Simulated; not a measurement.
**Run report: NaCN, single-point calculation**

NaCN (Imm2, 3 atoms in the cell), computed with DFT LDA, scalar-relativistic, plane waves, PAW, no spin polarisation.

The structure derives from a Materials Project entry. Figures and captions count atoms from 1; the log counts them from 0 in places.

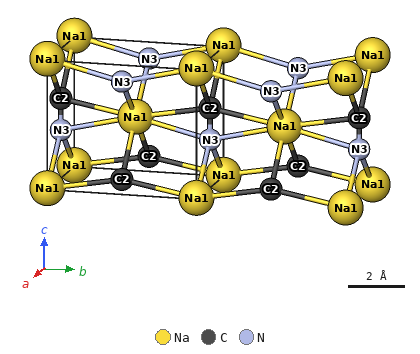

**Figure 1.** The input geometry (ball-and-stick view of the cell 2 times as large as that of the calculation, set on its symmetry axes, repeated 1 × 2 × 1, seen slightly off an axis; atoms are numbered from 1 in the order of the input).

Results in brief:

```csv
quantity,value
outcome,converged
space group (tolerance 0.01 Å),Imm2 (44)
electrons treated,18
free energy,−2083.5846 eV
Fermi energy,2.007 eV
gap on the k-point mesh,5.04 eV
pressure,−3.80 GPa
largest force (length of the vector),0.873 eV/Å
hardware,"1 thread of an Arm (aarch64) CPU, shared host"
wall time,3.5 s
peak memory,0.3 GiB
```

The input:
```yaml
crystal:
  lattice:
    - [-1.842826, 2.805212, 2.414866]
    - [1.842826, -2.805212, 2.414866]
    - [1.842826, 2.805212, -2.414866]
  atoms:
    - { symbol: Na, position: [0.011418, 0.011418, 0.0] }
    - { symbol: C, position: [0.616131, 0.116131, 0.5] }
    - { symbol: "N", position: [0.372451, 0.872451, 0.5] }
basis:
  ecutwfc: 420
kpoints:
  mp_grid: { grid: [6, 6, 6] }
hamiltonian:
  xc: lda
scf:
  occupations: { method: gaussian, width: 0.1 }
output:
  forces: true
  stress: true
  eigenvalues: true
```

Command:
```bash
dft run input.yaml --threads 1 --pin off --max-ram 1228MiB --backend cpu --events-out ev --progress --plain --runs-dir out
```

What the program printed:
```
Engine: dft, aarch64-unknown-linux-gnu
Pseudopotentials: kind: paw
Pseudopotential: Na, paw, valence charge 9, recommended cutoff 420 eV (normal), Na.paw
Pseudopotential: C, paw, valence charge 4, recommended cutoff 420 eV (normal), C.paw
Pseudopotential: N, paw, valence charge 5, recommended cutoff 420 eV (normal), N.paw
Functional definition: SPW92
  exchange = slater_x
  correlation = pw_c
Crystal: 3 atoms, lattice volume = 49.935 Å³
Basis set: ecut = 420 eV, 959 PW (Γ)
Bands: 13, of which v1, the nominal top of the filled ones, is band 9 counted from 1 (8 counted from 0)
Symmetry: 4 space group operations
Space group: Imm2 (ITA 44), of the structure as read, at distance tolerance 3.7e-5 Å
k-points: 46 of 216 (time reversal used)
Non-local potential: Na, projectors of the file, l = 0: 3, l = 1: 2, l = 2: 1
Non-local potential: C, projectors of the file, l = 0: 2, l = 1: 2, l = 2: 1
Non-local potential: N, projectors of the file, l = 0: 2, l = 1: 2, l = 2: 1
PAW form: soft (Blöchl's): semilocal exchange-correlation on the pseudo side does not see the compensation charge
PAW frozen core: Na, regenerated for the run's functional, and the local potential with it (the file was generated under x = pbe(κ = 0.804, μ = 0.2195149727645171), c = pbe(β = 0.06672455060314922))
PAW frozen core: C, regenerated for the run's functional, and the local potential with it (the file was generated under x = pbe(κ = 0.804, μ = 0.2195149727645171), c = pbe(β = 0.06672455060314922))
PAW frozen core: N, regenerated for the run's functional, and the local potential with it (the file was generated under x = pbe(κ = 0.804, μ = 0.2195149727645171), c = pbe(β = 0.06672455060314922))
PAW one-centre angular grid: Na, 110 points (default); XC on 64 Gauss nodes
PAW one-centre angular grid: C, 110 points (default); XC on 64 Gauss nodes
PAW one-centre angular grid: N, 110 points (default); XC on 64 Gauss nodes
Initial density: superposition of atomic densities (neutral atoms: chi_scale 0, normalization atom), corrected by the library's trained network
Initial wavefunctions: pseudopotential atomic-orbital guess
Functional: x = slater, c = lda
SCF iter   1: F=—  HF=-2083.599170 eV  |F-HF|=—  |Δ(HF+E_count)|=         —  Δρ=8.88e-3  dr2=3.66e-2  ethr=1.77e-3  ⟨swp⟩=5.3  Hψ=2979  notcnv=0
preconditioner: auto → none  [insulator: Δε(μ)=4.964 eV  Ē_g=18.575 eV  σ=0.100 eV  W_gap=1.00  n_scr=14 (ndim 8)  ℏωp=21.0 eV  f_vac=0.072  D(μ)=0.00/eV (n_scr^D=0)  ε∞_Penn≈2.3]
SCF iter   2: F=—  HF=-2083.586547 eV  |F-HF|=—  |Δ(HF+E_count)|=   1.26e-2  Δρ=4.04e-3  dr2=6.82e-3  ethr=2.03e-4  ⟨swp⟩=2.2  Hψ=1303  notcnv=0
SCF iter   3: F=—  HF=-2083.585584 eV  |F-HF|=—  |Δ(HF+E_count)|=   9.63e-4  Δρ=2.80e-3  dr2=4.39e-3  ethr=3.79e-5  ⟨swp⟩=2.0  Hψ=828  notcnv=0
SCF iter   4: F=—  HF=-2083.584640 eV  |F-HF|=—  |Δ(HF+E_count)|=   9.44e-4  Δρ=6.88e-4  dr2=1.04e-4  ethr=2.44e-5  ⟨swp⟩=2.3  Hψ=742  notcnv=0
SCF iter   5: F=—  HF=-2083.584580 eV  |F-HF|=—  |Δ(HF+E_count)|=   6.01e-5  Δρ=1.79e-4  dr2=6.05e-6  ethr=5.80e-7  ⟨swp⟩=1.7  Hψ=642  notcnv=0
SCF iter   6: F=—  HF=-2083.584580 eV  |F-HF|=—  |Δ(HF+E_count)|=   3.09e-7  Δρ=1.85e-5  dr2=7.57e-8  ethr=5.56e-10  ⟨swp⟩=3.9  Hψ=2546  notcnv=0
SCF iter   7: F=-2083.584580 eV  HF=-2083.584580 eV  |F-HF|=9.25e-10  |Δ(HF+E_count)|=   3.02e-8  Δρ=2.94e-6  dr2=1.81e-9  ethr=4.20e-10  ⟨swp⟩=3.0  Hψ=2304  notcnv=0
SCF 1 converged in 7 iterations: F = -2083.584580 eV  dr2 = 1.81e-9
  greatest PAW one-centre occupation: 0.999 electrons in one spin orbital (limit 2), on the Na atom at site 0 (counted from 0), in its partial waves of l = 0
```

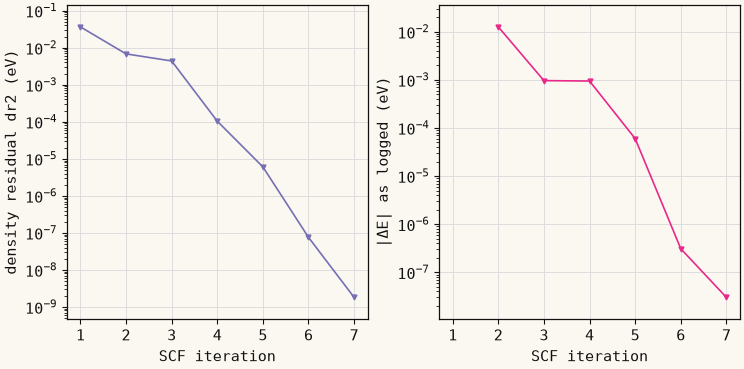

**Figure 2.** Convergence of the self-consistent field: density residual dr2 and size of the energy change against the SCF iteration. The residual falls at every step.

```
SCF converged after 7 iterations
Free energy (F): -2083.584580 eV
Harris-Foulkes:  -2083.584580 eV  (|F-HF|=9.25e-10)
Internal energy: -2083.584580 eV  (E = F + TS)
E sigma→0 (E₀):  -2083.584580 eV
Fermi energy:    2.007277 eV
--- Per-component energies (eV) ---
  E_band       = -272.863949
  E_kinetic    = 332.454050
  E_local      = -1766.503302  (includes V_loc(G=0)·N_el)
  E_nonlocal   = 194.791161
  E_hartree    = 606.779155
  E_xc         = -141.323374
  E_vxc        = -179.669785  (∫ρ·V_xc dr)
  E_paw        = -454.161221  (= ΣΔE_a)
  E_vpaw       = -67.494011  (= ΣTr[D̂ρ^β])
  E_aug_tail   = 0.000082  (compensation charges beyond the density's cutoff)
  E_ewald      = -855.904895
  E_core_change = 0.283767  (= ΣΔE_core)
  E_smearing   = -0.000000  (= −TS)
  E_closure    = -0.000000  (closes the sum)
  Σ components = -2083.584580   (vs F -2083.584580, Δ=0.00e0)
--- Forces (eV/Å), atoms counted from 1 ---
  atom   1  Na     0.00000000     0.00000000     0.08913539
  atom   2  C      0.00000000     0.00000000    -0.87254248
  atom   3  N      0.00000000     0.00000000     0.78342759
  max |Σ_I F_I| component: 2.05e-5 eV/Å
--- Stress (GPa, compression-positive) ---
       -3.147403       0.000000       0.000000
        0.000000      -2.559081       0.000000
        0.000000       0.000000      -5.702213
  P = ⅓ Tr σ = -3.8029 GPa (-38.029 kbar)
--- Band table (eV; the first three rows and the last of 46) ---
  k-point 0: bands = ["-48.5502", "-21.0737", "-21.0583", "-21.0220", "-15.6146", "-3.5113", "-2.1624", "-1.6738", "-1.4528", "5.0134", "6.4552", "7.7492", "12.4999"]
  k-point 1: bands = ["-48.5499", "-21.0755", "-21.0582", "-21.0297", "-15.5768", "-3.5563", "-2.4551", "-1.6610", "-1.2914", "5.2408", "6.1611", "8.0547", "11.1126"]
  k-point 2: bands = ["-48.5493", "-21.0798", "-21.0581", "-21.0440", "-15.5007", "-3.6428", "-2.7827", "-1.7800", "-1.1089", "5.1547", "6.3699", "8.7826", "10.0665"]
  k-point 45: bands = ["-48.5496", "-21.0866", "-21.0684", "-21.0261", "-15.4885", "-4.1239", "-2.7929", "-1.7588", "-0.9696", "7.0856", "7.1026", "8.2735", "9.2161"]
```

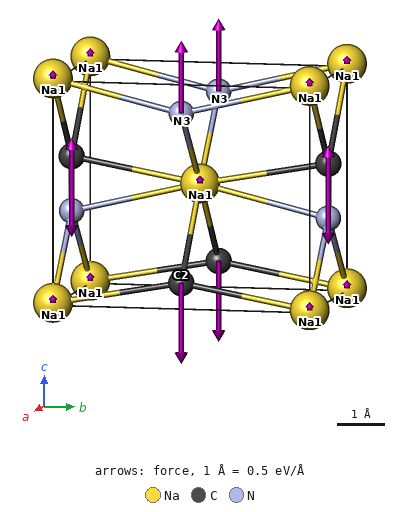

**Figure 3.** Forces on the atoms as pink arrows (ball-and-stick view of the cell 2 times as large as that of the calculation, set on its symmetry axes, seen slightly off an axis; atoms are numbered from 1 in the order of the input). The largest act on C2 (0.87 eV/Å); N3 (0.78 eV/Å). The geometry is not a stationary point of this energy.
